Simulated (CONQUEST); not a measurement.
HfO$_{2}$: converge calculation

HfO$_{2}$ (6 atoms in the cell), computed with Kohn-Sham DFT of a periodic cell, PBE, PseudoDojo NC PBE, no spin polarisation (CONQUEST 1.3).

The structure derives from an entry of the Crystallography Open Database. It belongs to a series of runs on one base structure; here: multisite_range = 6.5.

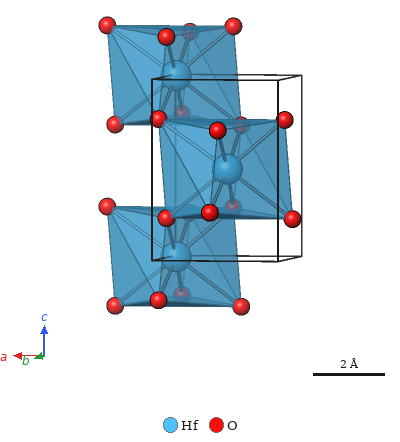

Figure 1. The structure as given in the input (polyhedral view of the cell of the calculation, seen at an oblique angle; polyhedra are completed across the faces of the cell).

### Summary

- outcome: converged
- space group (tolerance 0.01 Å): P1 (1)
- electrons treated: 48
- free energy: −4877.9409 eV
- Fermi energy of the self-consistent step: −4.348 eV
- gap on the k-point mesh: 5.20 eV
- pressure: 15.44 GPa
- largest force (length of the vector): 4.315 eV/Å
- hardware: 1 thread of Intel Xeon (Granite Rapids), 64 GiB of memory available, shared host
- wall time: 82 s
- peak memory: 1.1 GiB

### Notes

Spin–orbit coupling is left out, which matters for Hf.

### The input
```
IO.Title HfO2
IO.Coordinates coords.dat
IO.FractionalAtomicCoords T
IO.Iprint 2
IO.Iprint_init 1
General.NumberOfSpecies 2
General.PseudopotentialType hamann
AtomMove.TypeOfRun static
AtomMove.FullStress T
Grid.GridCutoff 150
DM.SolutionMethod diagon
Diag.MPMesh T
Diag.GammaCentred T
Diag.MPMeshX 5
Diag.MPMeshY 5
Diag.MPMeshZ 4
Diag.kT 0.00183747
minE.SCTolerance 1e-6
Basis.MultisiteSF T
Multisite.LFD T
Multisite.Smear T
SC.MaxIters 100
IO.AtomChargeOutput T
%block ChemicalSpeciesLabel
1 178.490 Hf
2 16.000 O
%endblock
%block Hf
Atom.NumberOfSupports 10
Atom.MultisiteRange 6.5
Atom.LFDRange 6.5
%endblock
%block O
Atom.NumberOfSupports 4
Atom.MultisiteRange 6.5
Atom.LFDRange 6.5
%endblock
```

Run as:
```bash
OMP_NUM_THREADS=1 Conquest
```

### What the program printed
```
Simulation cell dimensions:     6.8349 a0 x     6.8349 a0 x     9.6659 a0

      Atomic coordinates (a0)
         Atom         X         Y         Z  Species
            1    3.3369    3.6881    4.7759        1
            2    6.7543    0.2707    9.6089        1
            3    3.3069    6.6415    6.9529        2
            4    6.7243    3.2240    2.1199        2
            5    0.2965    3.3257    7.4075        2
            6    3.7139    6.7432    2.5745        2

         Monkhorst-Pack mesh:   5 x   5 x   4 gamma-centred
        This calculation includes non-local pseudopotentials,
         with a maximum core radius of      8.28664387

    Job title: HfO2
    Job to be run: static calculation

    Ground state search:
      Support functions represented with PAO basis
      Multi-site SFs used with local filter diagonalisation
      Non-spin-polarised electrons
      Solving for the K matrix using diagonalisation
      Using Fermi-Dirac smearing

    Integration grid size:     40 x   40 x   60

    Integration grid spacing:  0.171 a0 x 0.171 a0 x 0.161 a0

    Number of species:  2
    --------------------------------------------------------
    |   #  mass (au)  Charge (e)  SF Rad (a0)  NSF  Label  |
    --------------------------------------------------------
    |   1    178.490      12.000       14.787   10  Hf     |
    |   2     16.000       6.000       11.414    4  O      |
    --------------------------------------------------------

          PAOs are contracted to multi-site support functions
          SCF tolerance:                 0.00000100
          SCF iterations:               100

    The functional used will be GGA PBE96

           radial cut-off to be used is taken to be max PAO cut-off radius for this species:    8.286644

           greatest ang. mom. for making density from PAOs:  2

           radial cut-off to be used is taken to be max PAO cut-off radius for this species:    4.914330

           greatest ang. mom. for making density from PAOs:  2
    Minimum blocs/proc is     1500. Maximum blocs/proc is     1500
    set_atom_dens: In set_atomic_density, electrons :      48.000000000000
 matrix_size & matrix_size_padH =           36          36
    Init_SFcoeff: Time for making initial multi-site SF coeffficients:          62.63515300 ms

    Screened ion int: energy:    -126.699876400691 Ha

    new_SC_potl: Starting.  Tolerance:  0.10000E-05

    PulayMixSC: Starting Pulay mixing, A_up =  0.500 A_dn =  0.500
    PulayMixSC: Spin non-polarised calculation.
    Init_SFcoeff: Time for making initial multi-site SF coeffficients:          57.71620300 ms
          Harris-Foulkes Energy            :      -179.553276588560010 Ha
          (TS=0 as O(N) or entropic contribution is negligible)
          DFT Total Energy                 :      -178.767718792650129 Ha
          Total number of electrons        :        47.999999999999702
    PulayMixSC: Pulay iteration     1 residual:              0.88368E-02
    Init_SFcoeff: Time for making initial multi-site SF coeffficients:          62.41837200 ms
          Harris-Foulkes Energy            :      -179.320599636259317 Ha
          (TS=0 as O(N) or entropic contribution is negligible)
          DFT Total Energy                 :      -179.109072834914514 Ha
          Total number of electrons        :        48.000007398479823
    PulayMixSC: Pulay iteration     2 residual:              0.56827E-02
    Init_SFcoeff: Time for making initial multi-site SF coeffficients:          58.75781600 ms
          Harris-Foulkes Energy            :      -179.261850220963737 Ha
          (TS=0 as O(N) or entropic contribution is negligible)
          DFT Total Energy                 :      -179.261006285175824 Ha
          Total number of electrons        :        48.000011058928905
    PulayMixSC: Pulay iteration     3 residual:              0.10024E-02
    Init_SFcoeff: Time for making initial multi-site SF coeffficients:          58.33075600 ms
          Harris-Foulkes Energy            :      -179.261793510868358 Ha
          (TS=0 as O(N) or entropic contribution is negligible)
          DFT Total Energy                 :      -179.257546420529934 Ha
          Total number of electrons        :        48.000018561651338
    PulayMixSC: Pulay iteration     4 residual:              0.61159E-03
    Init_SFcoeff: Time for making initial multi-site SF coeffficients:          59.83829800 ms
          Harris-Foulkes Energy            :      -179.260951975721724 Ha
          (TS=0 as O(N) or entropic contribution is negligible)
          DFT Total Energy                 :      -179.260907721212988 Ha
          Total number of electrons        :        48.000017843960968
    PulayMixSC: Pulay iteration     5 residual:              0.57878E-04
    Init_SFcoeff: Time for making initial multi-site SF coeffficients:          60.63171700 ms
          Harris-Foulkes Energy            :      -179.261013090295535 Ha
          (TS=0 as O(N) or entropic contribution is negligible)
          DFT Total Energy                 :      -179.261009623594930 Ha
          Total number of electrons        :        48.000017864294676
    PulayMixSC: Pulay iteration     6 residual:              0.18994E-04
    Init_SFcoeff: Time for making initial multi-site SF coeffficients:          58.05133600 ms
          Harris-Foulkes Energy            :      -179.261025175894815 Ha
          (TS=0 as O(N) or entropic contribution is negligible)
          DFT Total Energy                 :      -179.261024978557941 Ha
          Total number of electrons        :        48.000017859752234
    PulayMixSC: Pulay iteration     7 residual:              0.49348E-05
    Init_SFcoeff: Time for making initial multi-site SF coeffficients:          57.39280700 ms
          Harris-Foulkes Energy            :      -179.261022557846132 Ha
          (TS=0 as O(N) or entropic contribution is negligible)
          DFT Total Energy                 :      -179.261022558514981 Ha
          Total number of electrons        :        48.000017874525831
    PulayMixSC: Pulay iteration     8 residual:              0.10759E-05
    Init_SFcoeff: Time for making initial multi-site SF coeffficients:          57.69776800 ms
          Harris-Foulkes Energy            :      -179.261023296948991 Ha
          (TS=0 as O(N) or entropic contribution is negligible)
          DFT Total Energy                 :      -179.261023297018625 Ha
          Total number of electrons        :        48.000017877990558
    PulayMixSC: Pulay iteration     9 residual:              0.31148E-06
    PulayMixSC: Reached SCF tolerance of  0.31148E-06 after      9 iterations
      | Number of electrons      =        48.000018
      |* band energy as 2Tr[K.H] =       -42.853172532067170 Ha
      |  screened ion-ion energy =      -126.699876400691494 Ha
      |  Ha correction           =        -1.488842289692200 Ha
      |  XC correction           =        -8.219127126773966 Ha
      |* Harris-Foulkes energy   =      -179.261023296948991 Ha
      |* DFT total energy        =      -179.261023297018625 Ha
      |  estimated accuracy      =         0.000000000069633 Ha

    force: Forces on atoms (Ha/a0)
    force:  Atom   X              Y              Z
    force:     1   0.0066958303  -0.0656583982  -0.0168267543
    force:     2   0.0066958303  -0.0656583982  -0.0168267542
    force:     3   0.0256701124   0.0493152137   0.0628607404
    force:     4   0.0256701124   0.0493152137   0.0628607404
    force:     5  -0.0322031941   0.0160477128  -0.0462357049
    force:     6  -0.0322031941   0.0160477128  -0.0462357049

    force: Maximum force :        0.06565840(Ha/a0) on atom         2 in y direction
    force: Force Residual:        0.07097824 Ha/a0
    force: Total stress:         -1.01479811    -1.36908261     6.82789160 GPa
                            -1.29779514   -27.45635642    -3.14995667
                             6.91094880    -3.22323653   -17.84445986
    force: Average pressure:     15.43853813 GPa

    force: Finished force
    get_E_and_F: Change in energy during last step of electronic optimisation: -0.73910E-06

    BIBLIOGRAPHY: Please consider citing the following references in the conquest.bib file

    CONQUEST:         Bowler2002pt, Miyazaki2004, Nakata2020
    Basis:            Bowler2019, Nakata2014, Nakata2015
    DM:               Bowler:2006xr
    Pseudopotentials: Hamann2013, Bowler2019
    XC functional:    Perdew1996
```

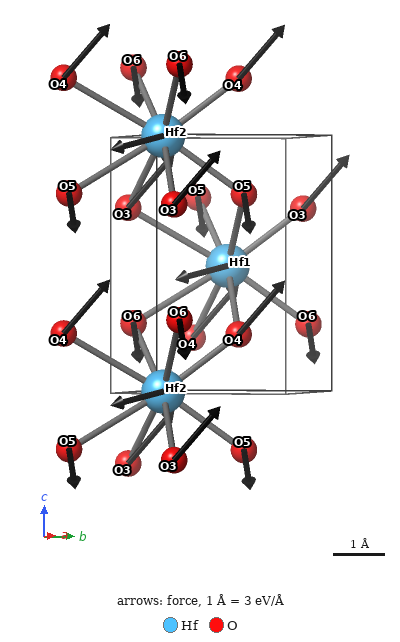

Figure 2. Forces on the atoms as black arrows (ball-and-stick view of the cell of the calculation, seen at an oblique angle; bonded neighbours outside the cell are drawn too; atoms are numbered from 1 in the order of the input). The largest act on O3, O4 (4.32 eV/Å); Hf1, Hf2 (3.50 eV/Å); O5, O6 (3.01 eV/Å). The geometry is not a stationary point of this energy.

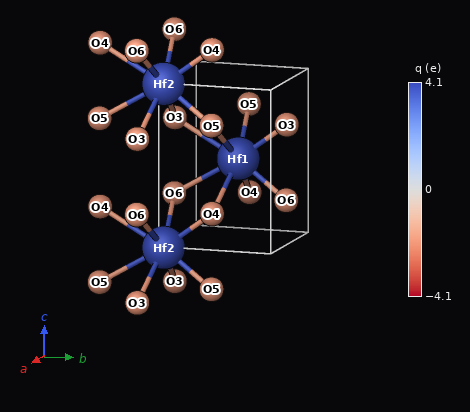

Figure 3. Mulliken charges, as the colour of each atom (ball-and-stick view of the cell of the calculation, seen slightly off an axis; bonded neighbours outside the cell are drawn too; atoms are numbered from 1 in the order of the input). By element: Hf +3.91 and O −1.97 to −1.94 e.
